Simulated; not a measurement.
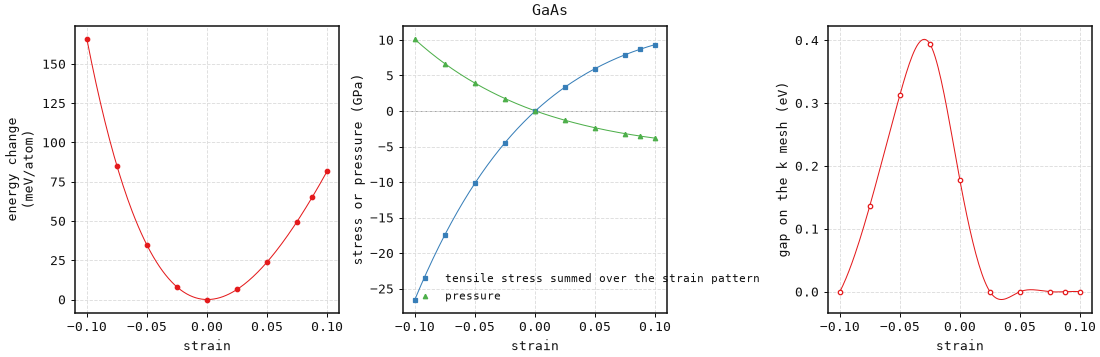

The plot gives the computed energy change, tensile stress summed over the strain pattern, pressure and gap on the k mesh against strain for GaAs, space group P6_3mc (No. 186).

Structure:
```xyz
4
Lattice="4.0492 0.0000 0.0000 -2.0246 3.5067 0.0000 0.0000 0.0000 6.6730" Properties=species:S:1:pos:R:3 pbc="T T T"
Ga    0.0000    2.3378    6.6724
Ga    2.0246    1.1689    3.3359
As    0.0000    2.3378    2.4963
As    2.0246    1.1689    5.8328
```

How it was computed, with an electronic-structure code: homogeneous strain of a crystal along one Voigt pattern with engineering shear, fractional coordinates fixed, by plane-wave density functional theory with PAW datasets, free energies less that of the undisturbed cell, pressure positive in compression; scalar-relativistic. Level: PBE, no spin polarisation.

```csv
setting,value
wave cutoff,420 eV
k mesh,12×12×6
occupations,Gaussian
smearing width,0.03 eV
k shift,"(0, 0, 0) (mesh steps)"
start,relaxed
strain pattern,"(0, 0, 1, 0, 0, 0) (xx yy zz yz xz xy with engineering shear)"
```

Does the undistorted structure sit at the bottom of the curve?

Answer. Yes: the energy rises on both sides of the starting structure, which is therefore a minimum along this path.

How does the tensile stress summed over the strain pattern vary with strain?

Answer. It rises from −26.5 GPa at strain −0.1000 to 9.3 GPa at 0.1000, and changes sign near 0.000.

Note: gap closes along the scan on a mesh chosen for the insulator; narrow smearing for a metal.

The computed values:

```csv
strain,energy change (meV/atom),tensile stress summed over the strain pattern (GPa),pressure (GPa),gap on the k mesh (eV)
-0.1000,166,-26.5,10.1,0.000
-0.0750,85,-17.4,6.7,0.137
-0.0500,35,-10.2,3.9,0.313
-0.0250,8,-4.5,1.8,0.394
0.0000,0,0.0,0.0,0.177
0.0250,6,3.4,-1.3,0.000
0.0500,24,6.0,-2.4,0.000
0.0750,50,7.9,-3.2,0.000
0.0875,65,8.7,-3.5,0.000
0.1000,82,9.3,-3.8,0.000
```

Timing: 10 of the runs behind this (PBE single point; inputs of 4 atoms) needed 15 to 28 s of wall time each (median 18 s), on one thread of AMD EPYC 7R43 (Zen 3). Launch command: `dft run input.yaml --threads 1 --pin off --max-ram 2560MiB --backend cpu --events-out ev --progress --plain --runs-dir out`. The hosts were shared with other jobs. The program was a development build.
